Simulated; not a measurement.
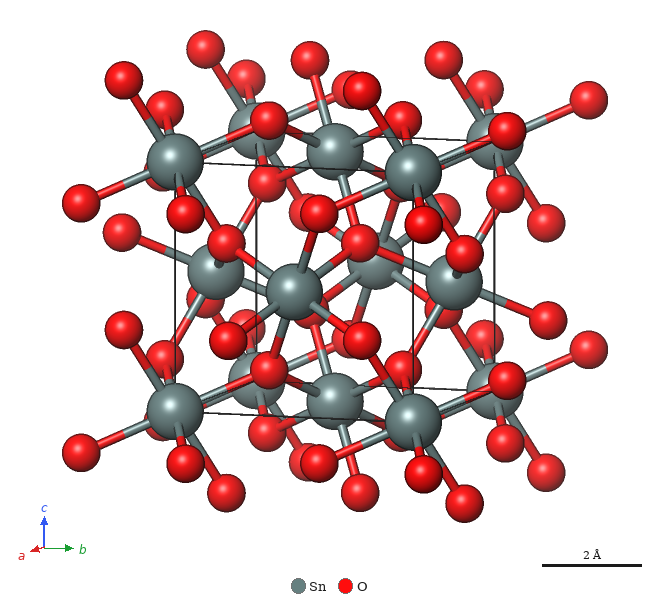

The image is a ball-and-stick drawing of a crystal, viewed slightly off an axis. The simulation cell is outlined; an atom on or near a face, edge or corner is repeated at each equivalent position. Some neighbours outside the box are added.

The input file of the run:
```yaml
crystal:
  lattice:
    - [5.1005635618, 0.0, 0.0]
    - [0.0, 5.1005635618, 0.0]
    - [0.0, 0.0, 5.1005635618]
  atoms:
    - { symbol: Sn, position: [0.0, 0.5, 0.5] }
    - { symbol: Sn, position: [0.5, 0.5, 0.0] }
    - { symbol: Sn, position: [0.5, 0.0, 0.5] }
    - { symbol: Sn, position: [0.0, 0.0, 0.0] }
    - { symbol: O, position: [0.3397329487, 0.1602670513, 0.8397329487] }
    - { symbol: O, position: [0.1602670513, 0.8397329487, 0.3397329487] }
    - { symbol: O, position: [0.8397329487, 0.3397329487, 0.1602670513] }
    - { symbol: O, position: [0.6602670513, 0.6602670513, 0.6602670513] }
    - { symbol: O, position: [0.3397329487, 0.3397329487, 0.3397329487] }
    - { symbol: O, position: [0.1602670513, 0.6602670513, 0.8397329487] }
    - { symbol: O, position: [0.8397329487, 0.1602670513, 0.6602670513] }
    - { symbol: O, position: [0.6602670513, 0.8397329487, 0.1602670513] }
kpoints:
  mp_grid: { grid: [4, 4, 4] }
  band_path:
    path:
      - [0.0, 0.0, 0.0]
      - [0.0, 0.5, 0.0]
      - [0.5, 0.5, 0.0]
      - [0.5, 0.5, 0.5]
      - [0.5, 0.0, 0.0]
      - [0.0, 0.135417, 0.385417]
    npoints: 1
hamiltonian:
  xc: hse06
scf:
  occupations: { method: fixed }
  n_extra_bands: 7
output:
  forces: true
  stress: true
  eigenvalues: true
```

All computed values are from DFT, HSE06, plane waves, PAW. Settings: cutoff 420 eV, a 4×4×4 grid in reciprocal space, no spin polarisation.

> Classify it as metallic or gapped, with the value.

A semiconductor at this level, with a gap of 2.57 eV, indirect; the smallest direct gap is 2.68 eV.

> Under what pressure is the structure?

The computed pressure is -2.0 GPa (stretched: it would shrink).

The initial geometry was a structure listed in the Materials Project. Earlier steps of the study, as a rule a relaxation of our own, may have changed the cell and positions, so they can lie some per cent off the listed ones. It went into a calculation with the program.

Run time: the HSE06 single point behind this (12 atoms in its input) needed 1.7 min (wall time) on one NVIDIA H100 GPU, with 2 threads of AMD EPYC 7R13 (Zen 3). The host was shared, and the program was a development build.
